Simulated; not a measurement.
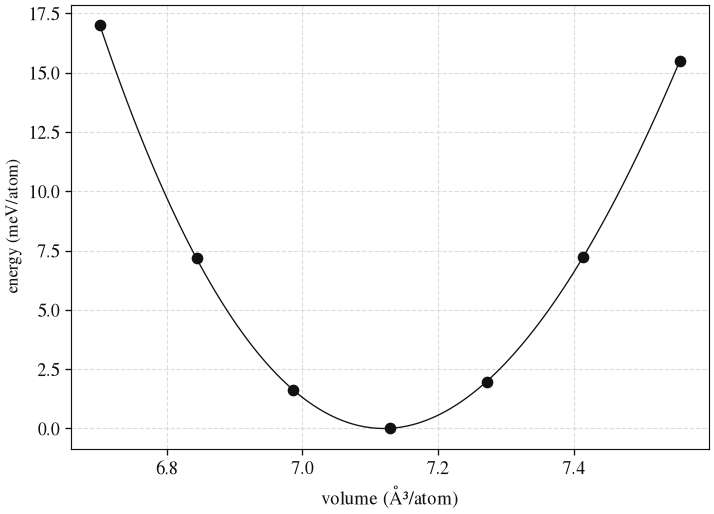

The picture above shows the energy against volume for BeB₂, space group P6/mmm (No. 191).

Structure:
```yaml
crystal:
  lattice:
    - [2.92969, 0.00000, 0.00000]
    - [-1.46485, 2.53719, 0.00000]
    - [0.00000, 0.00000, 2.87733]
  atoms:
    - { symbol: B, position: [0.66667, 0.33333, 0.50000] }
    - { symbol: B, position: [0.33333, 0.66667, 0.50000] }
    - { symbol: Be, position: [0.00000, 0.00000, 0.00000] }
```

Computed with an electronic-structure code: plane-wave DFT, no spin polarisation; energies at scaled volumes of the given cell, shape and fractions fixed, counted from the fit's minimum, third-order Birch-Murnaghan fit. Level: PBE.

- k mesh: 10×10×9
- occupations: Fermi–Dirac
- smearing width: 0.05 eV
- potentials: built-in PAW
- wave cutoff: 420 eV
- density cutoff: 1680 eV

This calculation gives: equilibrium volume 7.12 Å³/atom and bulk modulus 202 GPa.

Now Be is replaced by Ti on all its sites, which gives TiB₂ in the same structure. The second calculation uses k mesh 10×10×8. What happens?

The equilibrium volume rises from 7.12 to 8.56 Å³/atom (+20 %) and the bulk modulus rises from 202 to 255 GPa (+26 %).

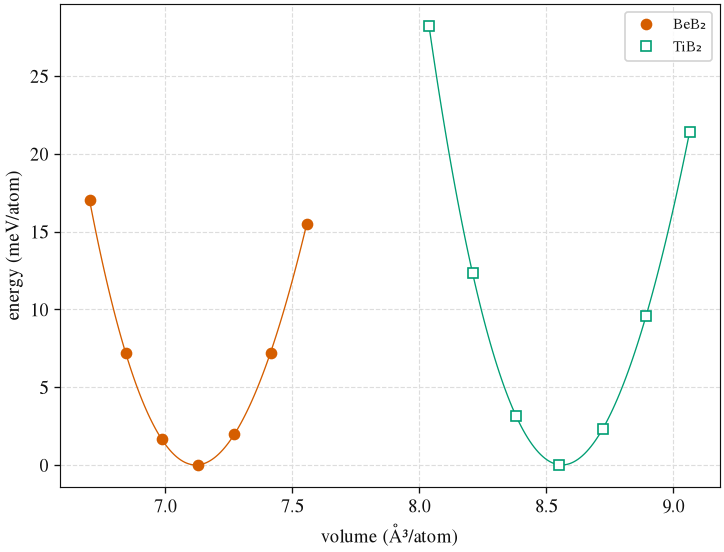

The two results together.

For both, limits of the calculation: the atomic fractions, and in a volume scan the shape, are frozen while scaling, which makes layered, chain and framework solids too stiff.

V0 and the bulk modulus come from third-order Birch–Murnaghan fits.

Run times: of two timed runs behind this (PBE equation of state; inputs of 3 atoms), the shorter took 4.5 s of wall time and the longer 11 s, on 1 to 2 threads of Arm Neoverse V2 or Intel Xeon at 2.3 GHz. The hosts were shared, so the times are rough. The program was a development build.
